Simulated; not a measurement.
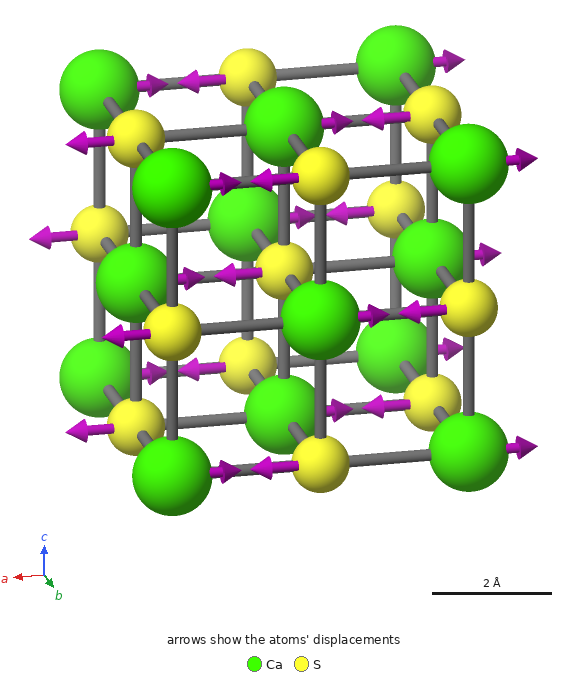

The lowest optical mode of a crystal of CaS relaxed at 25 GPa, space group Fm-3m (No. 225), at the zone centre. The purple arrows give the relative displacements of the atoms. A ball-and-stick model of the conventional cell (4 times the calculation's cell), seen from a free direction. Lengths and directions refer to the drawn axes.

Level of theory: DFT LDA, scalar-relativistic, plane waves, PAW.

Input file:
```yaml
crystal:
  lattice:
    - [0.0, 2.5764785225, 2.5764785225]
    - [2.5764785225, 0.0, 2.5764785225]
    - [2.5764785225, 2.5764785225, 0.0]
  atoms:
    - { symbol: Ca, position: [0.0, 0.0, 0.0] }
    - { symbol: S, position: [0.5, 0.5, 0.5] }
basis:
  ecutwfc: 420
kpoints:
  mp_grid: { grid: [10, 10, 10] }
hamiltonian:
  xc: lda
scf:
  occupations: { method: fixed }
output:
  eigenvalues: true
phonons:
  method: dfpt
  dielectric: true
  rigid_motions: translations
  eigenvectors: true
```

Command:
```bash
dft run input.yaml --threads 1 --pin off --max-ram 1228MiB --backend cpu --events-out ev --progress --plain --runs-dir out
```

Frequencies are those without the non-analytic (LO–TO) term.

Is the structure stable against all modes at this point?

Answer. Yes: this softest mode has a real frequency, and so have all others here. That speaks for this wave vector alone: the rest of the zone wasn't checked in this run. This is the T₁u mode (triply degenerate; one member of the set is drawn) at 361 cm⁻¹, the only optical level, infrared-active by symmetry. The S sublattice moves against the Ca sublattice, along a; it stretches the shortest Ca–S bonds (2.58 Å); the kinetic energy is shared as S 56 %, Ca 44 %. Its infrared intensity is 22 (D/Å)²/amu for the set. The value is the transverse one; the longitudinal partner lies at 447 cm⁻¹.

The LDA phonon run behind this needed 64 s of wall time on one thread (processor not recorded). The program was a development build.
